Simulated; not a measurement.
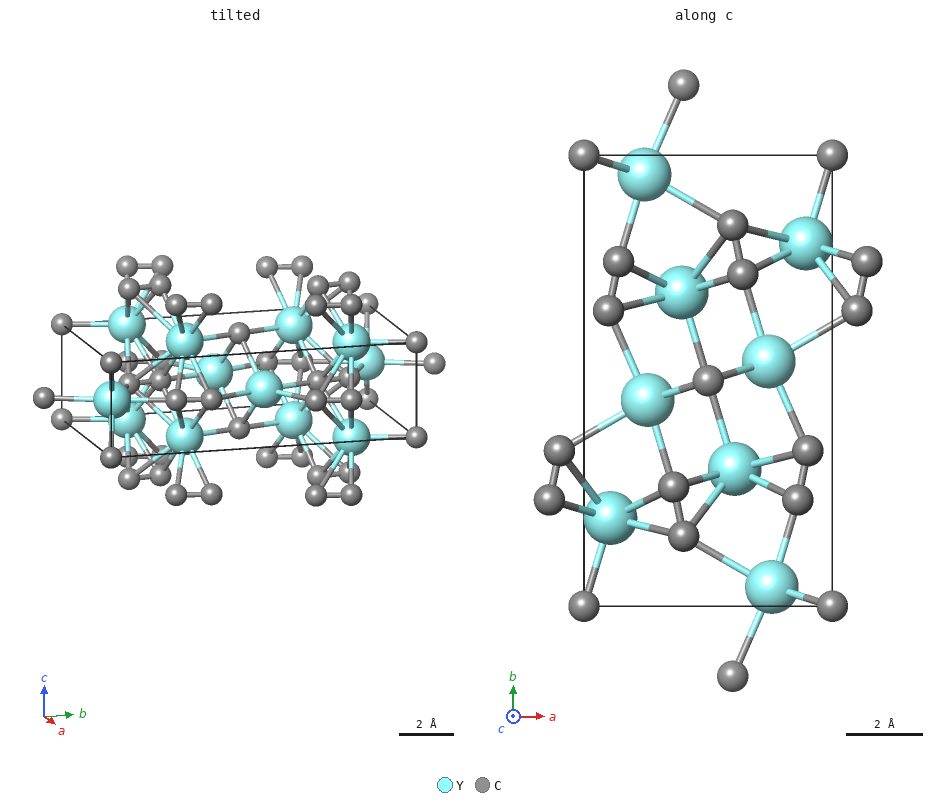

Structure drawing (ball-and-stick), viewed slightly off an axis and along the c axis. One conventional unit cell is outlined, and atoms on its boundary appear in each equivalent place. A few atoms beyond the faces are included.

Caption:

The stoichiometry is Y$_{4}$C$_{5}$. Space group Pbam (No. 55), lattice primitive orthorhombic. Content of the cell: 8 Y, 10 C (Z = 2). Y takes two kinds of site: 4h with five C in a distorted trigonal bipyramidal arrangement at about 2.4 to 2.7 Å; 4g with nine C at about 2.4 to 2.9 Å. C takes three kinds of site: 2a with six Y in an octahedral arrangement at about 2.4 Å; 4h with five Y and one C in a distorted octahedral arrangement (about 2.4 to 2.6 Å to Y, 1.3 Å to C); 4h with six Y and one C (about 2.6 to 2.9 Å to Y, 1.3 Å to C). The bonds build a three-dimensional framework.

The cell started as a structure listed in the Materials Project. Relaxation method: DFT PBE, scalar-relativistic, plane waves, PAW.
